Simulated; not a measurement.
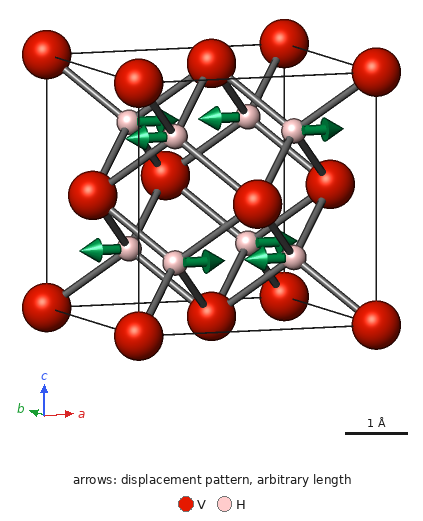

Phonons of crystalline VH$_{2}$, space group Fm-3m (No. 225), at the zone centre. The optical levels lie at 1200 (×3), 1380 (×3) cm⁻¹. One mode is drawn. The green arrows are the displacements of the atoms (eigenvector over the root of the mass), of arbitrary overall length and sign. The picture is a ball-and-stick view of the conventional cell (4 times the calculation's cell), seen slightly off an axis. Lengths and directions refer to the drawn axes.

Level of theory: DFT PBEsol, scalar-relativistic, plane waves, PAW. Set-up: plane-wave cutoff 420 eV; k-point mesh 18 × 18 × 18; occupations fermi dirac; smearing width 0.15 eV; no spin polarisation.

The frequencies depend somewhat on the k-mesh and the smearing.

### Which of these frequencies is the drawn mode's?

The level at 1380 cm⁻¹. This is the T₂g mode (triply degenerate; one member of the set is drawn), the highest optical level, Raman-active by symmetry. The V atoms stay at rest; atoms of one kind move against one another, with no net shift of their sublattice.

Timing: a run of the PBEsol phonon calculation behind this needed 24 s (wall time) on one thread of Arm Neoverse V2, with a peak memory of 0.6 GiB. The command was `dft run input.yaml --threads 1 --pin off --max-ram 3072MiB --backend cpu --events-out ev --progress --plain --runs-dir out`. The host was shared, and the program was a development build.
